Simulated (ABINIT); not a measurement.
**Si: geometry relaxation (part 1 of 2)**

The run: geometry relaxation of Si (1 atom in the cell). Method and program: Kohn-Sham DFT of a periodic cell, LDA, PseudoDojo NC SR LDA v0.4.1 standard, no spin polarisation (ABINIT 10.8.3).

The structure derives from a Materials Project entry.

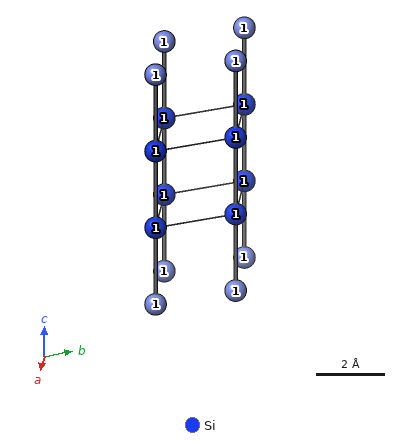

Figure 1. The structure as given in the input (ball-and-stick view of the cell of the calculation, seen at an oblique angle; neighbours outside the cell are drawn fainter; atoms are numbered from 1 in the order of the input).

Summary:

```tsv
quantity	value
outcome	converged
space group (tolerance 0.01 Å)	P6/mmm (191)
electrons treated	4
free energy	−115.7435 eV
Fermi energy	8.461 eV
gap on the k-point mesh	none (metallic)
pressure	0.00 GPa
final volume	14.43 Å³
largest force (length of the vector) at the end	under 0.001 eV/Å
final cell	a = 2.600 Å, b = 2.600 Å, c = 2.465 Å, α = 90.00°, β = 90.00°, γ = 120.00°
hardware	1 thread of Arm Neoverse V2, 24 GiB of memory available, shared host
wall time	9.6 s
peak memory	0.06 GiB
```

Input:
```
# Pseudopotentials
pp_dirpath "./"
pseudos "Si.upf"

# Structure
acell 3*1.0 Angstrom
rprim
     2.6205428149     0.0000000000     0.0000000000
    -1.3102714075     2.2694566494     0.0000000000
     0.0000000000     0.0000000000     2.4663543900
ntypat 1
znucl 14
natom 1
typat 1
chkprim 0
chksymtnons 0
tolsym 1.0e-6
xred
            0.0            0.0            0.0

# Plane-wave basis
ecut 16.0
ecutsm 0.5

# k points
kptopt 1
ngkpt 9 9 8
nshiftk 1
shiftk 0.0 0.0 0.0

# Exchange and correlation
ixc 7

# Bands and occupations
nband 6
occopt 3
tsmear 0.00183747

# SCF cycle
nstep 80
tolvrs 1.0e-12

# Output
iomode 3
prteig 0
prtebands 0
prtwf 0
prtden 0

# Relaxation
ionmov 2
optcell 2
ntime 50
tolmxf 2.0e-5
dilatmx 1.08
```

Launch command:
```bash
abinit run.abi > log 2>&1
```

Log:
```
.Version 10.8.3 of ABINIT
 Symmetries : space group P6/m m m (#191); Bravais hP (primitive hexag.)
================================================================================
 Values of the parameters that define the memory need of the present run
     intxc =       0    ionmov =       2      iscf =       7    lmnmax =       6
     lnmax =       6     mgfft =      20  mpssoang =       3    mqgrid =    3001
     natom =       1  nloc_mem =       1    nspden =       1   nspinor =       1
    nsppol =       1      nsym =      24    n1xccc =    2501    ntypat =       1
    occopt =       3   xclevel =       1
       mpw =         397          nfft =        8000          nkpt =          60
================================================================================
================================================================================

--------------------------------------------------------------------------------
------------- Echo of variables that govern the present computation ------------
--------------------------------------------------------------------------------
 -outvars: echo values of preprocessed input variables --------
            acell      1.8897261259E+00  1.8897261259E+00  1.8897261259E+00 Bohr
              amu      2.80855000E+01
          chkprim           0
      chksymtnons           0
          dilatmx      1.08000000E+00
             ecut      1.60000000E+01 Hartree
           ecutsm      5.00000000E-01 Hartree
           ionmov           2
                       outvar_i_n : Printing only first  50 k-points.
              ixc           7
                       outvar_i_n : Printing only first  50 k-points.
         kptrlatt        9    0    0      0    9    0      0    0    8
          kptrlen      3.72858746E+01
            natom           1
            nband           6
            ngfft          20      20      20
             nkpt          60
            nstep          80
             nsym          24
            ntime          50
           ntypat           1
                       prtocc : prtvol=0, do not print more k-points.
           occopt           3
          optcell           2
           prtden           0
        prtebands           0
           prteig           0
            prtwf           0
            rprim      2.6205428149E+00  0.0000000000E+00  0.0000000000E+00
                      -1.3102714075E+00  2.2694566494E+00  0.0000000000E+00
                       0.0000000000E+00  0.0000000000E+00  2.4663543900E+00
          spgroup         191
           tolmxf      2.00000000E-05
           tolsym      1.00000000E-06
           tolvrs      1.00000000E-12
           tsmear      1.83747000E-03 Hartree
            typat      1
                       outvars : Printing only first  50 k-points.
            znucl       14.00000

================================================================================

 chkinp: Checking input parameters for consistency.

================================================================================
== DATASET  1 ==================================================================

--- !DatasetInfo
iteration_state: {dtset: 1, }
dimensions: {natom: 1, nkpt: 60, mband: 6, nsppol: 1, nspinor: 1, nspden: 1, mpw: 397, }
cutoff_energies: {ecut:  16.0, pawecutdg:  -1.0, }
electrons: {nelect:   4.00000000E+00, charge:   0.00000000E+00, occopt:   3.00000000E+00, tsmear:   1.83747000E-03, }
meta: {optdriver: 0, ionmov: 2, optcell: 2, iscf: 7, paral_kgb: 0, }
...

 Exchange-correlation functional for the present dataset will be:
  LDA: Perdew-Wang 92 LSD fit to Ceperley-Alder data - ixc=7
  J.P.Perdew and Y.Wang, PRB 45, 13244 (1992)

 Real(R)+Recip(G) space primitive vectors, cartesian coordinates (Bohr,Bohr^-1):
 R(1)=  4.9521082  0.0000000  0.0000000  G(1)=  0.2019342  0.1165868  0.0000000
 R(2)= -2.4760541  4.2886515  0.0000000  G(2)=  0.0000000  0.2331735  0.0000000
 R(3)=  0.0000000  0.0000000  4.6607343  G(3)=  0.0000000  0.0000000  0.2145585
 Unit cell volume ucvol=  9.8984053E+01 bohr^3
 Angles (23,13,12)=  9.00000000E+01  9.00000000E+01  1.20000000E+02 degrees

 getcut: wavevector=  0.0000  0.0000  0.0000  ngfft=  20  20  20
         ecut(hartree)=     18.662   => boxcut(ratio)=   2.07678

--- Pseudopotential description ------------------------------------------------
- pspini: atom type   1  psp file is ./Si.upf
  14.00000   4.00000  180309                  znucl, zion, pspdat
12 -1012 2 -1 1510                            pspcod,pspxc,lmax,lloc,mmax
     nproj     2     2     2

   2.66801583E+01                                ecore*ucvol(ha*bohr**3)
--------------------------------------------------------------------------------

================================================================================

=== [ionmov= 2] Broyden-Fletcher-Goldfarb-Shanno method (forces)
================================================================================

--- Iteration: ( 1/50) Internal Cycle: (1/1)
--------------------------------------------------------------------------------

---SELF-CONSISTENT-FIELD CONVERGENCE--------------------------------------------

--- !BeginCycle
iteration_state: {dtset: 1, itime: 1, icycle: 1, }
solver: {iscf: 7, nstep: 80, nline: 4, wfoptalg: 0, }
tolerances: {tolvrs: 1.00E-12, }
...

     iter   Etot(hartree)      deltaE(h)  residm     vres2
 ETOT  1  -4.2519077024809    -4.252E+00 4.629E-02 2.927E-01
 ETOT  2  -4.2534228583862    -1.515E-03 4.583E-03 2.625E-03
 ETOT  3  -4.2534235062259    -6.478E-07 8.794E-04 2.790E-05
 ETOT  4  -4.2534235146751    -8.449E-09 1.541E-03 1.317E-07
 ETOT  5  -4.2534235147067    -3.161E-11 2.860E-04 4.642E-10
 ETOT  6  -4.2534235147068    -1.110E-13 3.543E-04 6.372E-12
 ETOT  7  -4.2534235147068    -2.043E-14 1.492E-04 3.960E-15

 At SCF step    7       vres2   =  3.96E-15 < tolvrs=  1.00E-12 =>converged.

 Cartesian components of stress tensor (hartree/bohr^3)
  sigma(1 1)=  8.70116836E-05  sigma(3 2)=  0.00000000E+00
  sigma(2 2)=  8.70116836E-05  sigma(3 1)=  0.00000000E+00
  sigma(3 3)=  2.24826286E-05  sigma(2 1)=  6.19096371E-14

--- !ResultsGS
iteration_state: {dtset: 1, itime: 1, icycle: 1, }
comment   : Summary of ground state results
lattice_vectors:
- [  4.9521082,   0.0000000,   0.0000000, ]
- [ -2.4760541,   4.2886515,   0.0000000, ]
- [  0.0000000,   0.0000000,   4.6607343, ]
lattice_lengths: [   4.95211,    4.95211,    4.66073, ]
lattice_angles: [ 90.000,  90.000, 120.000, ] # degrees, (23, 13, 12)
lattice_volume:   9.8984053E+01
convergence: {deltae: -2.043E-14, res2:  3.960E-15, residm:  1.492E-04, diffor: null, }
etotal    :  -4.25342351E+00
entropy   :   0.00000000E+00
fermie    :   3.04140246E-01
cartesian_stress_tensor: # hartree/bohr^3
- [  8.70116836E-05,   6.19096371E-14,   0.00000000E+00, ]
- [  6.19096371E-14,   8.70116836E-05,   0.00000000E+00, ]
- [  0.00000000E+00,   0.00000000E+00,   2.24826286E-05, ]
pressure_GPa:  -1.9271E+00
xred      :
- [  0.0000E+00,   0.0000E+00,   0.0000E+00, Si]
cartesian_forces: # hartree/bohr
- [ -0.00000000E+00,  -0.00000000E+00,  -0.00000000E+00, ]
force_length_stats: {min:   0.00000000E+00, max:   0.00000000E+00, mean:   0.00000000E+00, }
...

 Integrated electronic density in atomic spheres:
 ------------------------------------------------
 Atom  Sphere_radius  Integrated_density
    1        2.00000          1.77940385

---OUTPUT-----------------------------------------------------------------------

 Cartesian coordinates (xcart) [bohr]
  0.00000000000000E+00  0.00000000000000E+00  0.00000000000000E+00
 Reduced coordinates (xred)
  0.00000000000000E+00  0.00000000000000E+00  0.00000000000000E+00
 Cartesian forces (fcart) [Ha/bohr]; max,rms= 0.00000E+00 0.00000E+00 (free atoms)
 -0.00000000000000E+00 -0.00000000000000E+00 -0.00000000000000E+00
 Gradient of E wrt nuclear positions in reduced coordinates (gred)
  0.00000000000000E+00 -0.00000000000000E+00  0.00000000000000E+00
 Scale of Primitive Cell (acell) [bohr]
  1.88972612590778E+00  1.88972612590778E+00  1.88972612590778E+00
 Real space primitive translations (rprimd) [bohr]
  4.95210822137645E+00  0.00000000000000E+00  0.00000000000000E+00
 -2.47605411078271E+00  4.28865152198632E+00  0.00000000000000E+00
  0.00000000000000E+00  0.00000000000000E+00  4.66073432653035E+00
 Unitary Cell Volume (ucvol) [Bohr^3]=  9.89840532354055E+01
 Angles (23,13,12)= [degrees]
  9.00000000000000E+01  9.00000000000000E+01  1.20000000001036E+02
 Lengths [Bohr]
  4.95210822137645E+00  4.95210822141030E+00  4.66073432653035E+00
 Stress tensor in cartesian coordinates (strten) [Ha/bohr^3]
  8.70116835842978E-05  6.19096371097774E-14  0.00000000000000E+00
  6.19096371097774E-14  8.70116836045581E-05  0.00000000000000E+00
  0.00000000000000E+00  0.00000000000000E+00  2.24826285853213E-05
 Total energy (etotal) [Ha]= -4.25342351470682E+00

--- Iteration: ( 2/50) Internal Cycle: (1/1)
--------------------------------------------------------------------------------

---SELF-CONSISTENT-FIELD CONVERGENCE--------------------------------------------

--- !BeginCycle
iteration_state: {dtset: 1, itime: 2, icycle: 1, }
solver: {iscf: 7, nstep: 80, nline: 4, wfoptalg: 0, }
tolerances: {tolvrs: 1.00E-12, }
...

     iter   Etot(hartree)      deltaE(h)  residm     vres2
 ETOT  1  -4.2534618907433    -4.253E+00 3.027E-02 1.659E-03
 ETOT  2  -4.2534625997710    -7.090E-07 4.805E-05 6.785E-06
 ETOT  3  -4.2534626013349    -1.564E-09 9.753E-04 1.758E-07
 ETOT  4  -4.2534626013792    -4.437E-11 2.214E-05 2.037E-10
 ETOT  5  -4.2534626013793    -1.243E-14 2.518E-05 1.379E-12
 ETOT  6  -4.2534626013793    -1.155E-14 1.163E-05 1.942E-15

 At SCF step    6       vres2   =  1.94E-15 < tolvrs=  1.00E-12 =>converged.

 Cartesian components of stress tensor (hartree/bohr^3)
  sigma(1 1)=  6.03361905E-05  sigma(3 2)=  0.00000000E+00
  sigma(2 2)=  6.03361905E-05  sigma(3 1)=  0.00000000E+00
  sigma(3 3)=  7.34026651E-06  sigma(2 1)=  6.20357881E-14

--- !ResultsGS
iteration_state: {dtset: 1, itime: 2, icycle: 1, }
comment   : Summary of ground state results
lattice_vectors:
- [  4.9391815,   0.0000000,   0.0000000, ]
- [ -2.4695907,   4.2774566,   0.0000000, ]
- [  0.0000000,   0.0000000,   4.6575908, ]
lattice_lengths: [   4.93918,    4.93918,    4.65759, ]
lattice_angles: [ 90.000,  90.000, 120.000, ] # degrees, (23, 13, 12)
lattice_volume:   9.8401547E+01
convergence: {deltae: -1.155E-14, res2:  1.942E-15, residm:  1.163E-05, diffor: null, }
etotal    :  -4.25346260E+00
entropy   :   0.00000000E+00
fermie    :   3.06695484E-01
cartesian_stress_tensor: # hartree/bohr^3
- [  6.03361905E-05,   6.20357881E-14,   0.00000000E+00, ]
- [  6.20357881E-14,   6.03361905E-05,   0.00000000E+00, ]
- [  0.00000000E+00,   0.00000000E+00,   7.34026651E-06, ]
pressure_GPa:  -1.2554E+00
xred      :
- [  0.0000E+00,   0.0000E+00,   0.0000E+00, Si]
cartesian_forces: # hartree/bohr
- [ -0.00000000E+00,  -0.00000000E+00,  -0.00000000E+00, ]
force_length_stats: {min:   0.00000000E+00, max:   0.00000000E+00, mean:   0.00000000E+00, }
...

 Integrated electronic density in atomic spheres:
 ------------------------------------------------
 Atom  Sphere_radius  Integrated_density
    1        2.00000          1.77447767

---OUTPUT-----------------------------------------------------------------------

 Cartesian coordinates (xcart) [bohr]
  0.00000000000000E+00  0.00000000000000E+00  0.00000000000000E+00
 Reduced coordinates (xred)
  0.00000000000000E+00  0.00000000000000E+00  0.00000000000000E+00
 Cartesian forces (fcart) [Ha/bohr]; max,rms= 0.00000E+00 0.00000E+00 (free atoms)
 -0.00000000000000E+00 -0.00000000000000E+00 -0.00000000000000E+00
 Gradient of E wrt nuclear positions in reduced coordinates (gred)
  0.00000000000000E+00 -0.00000000000000E+00  0.00000000000000E+00
 Scale of Primitive Cell (acell) [bohr]
  4.93918148316594E+00  4.93918148319970E+00  4.65759075976641E+00
 Real space primitive translations (rprimd) [bohr]
  4.93918148316594E+00  0.00000000000000E+00  0.00000000000000E+00
 -2.46959074167721E+00  4.27745663830798E+00  0.00000000000000E+00
  0.00000000000000E+00  0.00000000000000E+00  4.65759075976641E+00
 Unitary Cell Volume (ucvol) [Bohr^3]=  9.84015470003140E+01
 Angles (23,13,12)= [degrees]
  9.00000000000000E+01  9.00000000000000E+01  1.20000000001036E+02
 Lengths [Bohr]
  4.93918148316594E+00  4.93918148319970E+00  4.65759075976641E+00
 Stress tensor in cartesian coordinates (strten) [Ha/bohr^3]
  6.03361904963616E-05  6.20357881443780E-14  0.00000000000000E+00
  6.20357881443780E-14  6.03361905166639E-05  0.00000000000000E+00
  0.00000000000000E+00  0.00000000000000E+00  7.34026651078457E-06
 Total energy (etotal) [Ha]= -4.25346260137927E+00

 Difference of energy with previous step (new-old):
           Absolute (Ha)=-3.90867E-05
           Relative     =-9.18942E-06

--- Iteration: ( 3/50) Internal Cycle: (1/1)
--------------------------------------------------------------------------------

---SELF-CONSISTENT-FIELD CONVERGENCE--------------------------------------------

--- !BeginCycle
iteration_state: {dtset: 1, itime: 3, icycle: 1, }
solver: {iscf: 7, nstep: 80, nline: 4, wfoptalg: 0, }
tolerances: {tolvrs: 1.00E-12, }
...

     iter   Etot(hartree)      deltaE(h)  residm     vres2
 ETOT  1  -4.2534899067496    -4.253E+00 6.754E+00 1.076E-02
 ETOT  2  -4.2534946612394    -4.754E-06 5.824E-06 3.132E-05
 ETOT  3  -4.2534946689134    -7.674E-09 1.937E-06 9.548E-07
 ETOT  4  -4.2534946691527    -2.392E-10 2.999E-06 8.692E-10
 ETOT  5  -4.2534946691528    -1.839E-13 1.650E-06 5.795E-12
 ETOT  6  -4.2534946691528     1.688E-14 1.617E-06 1.066E-14

 At SCF step    6       vres2   =  1.07E-14 < tolvrs=  1.00E-12 =>converged.

 Cartesian components of stress tensor (hartree/bohr^3)
  sigma(1 1)= -4.73359850E-06  sigma(3 2)=  0.00000000E+00
  sigma(2 2)= -4.73359848E-06  sigma(3 1)=  0.00000000E+00
  sigma(3 3)= -8.84233170E-06  sigma(2 1)=  6.20937341E-14
```
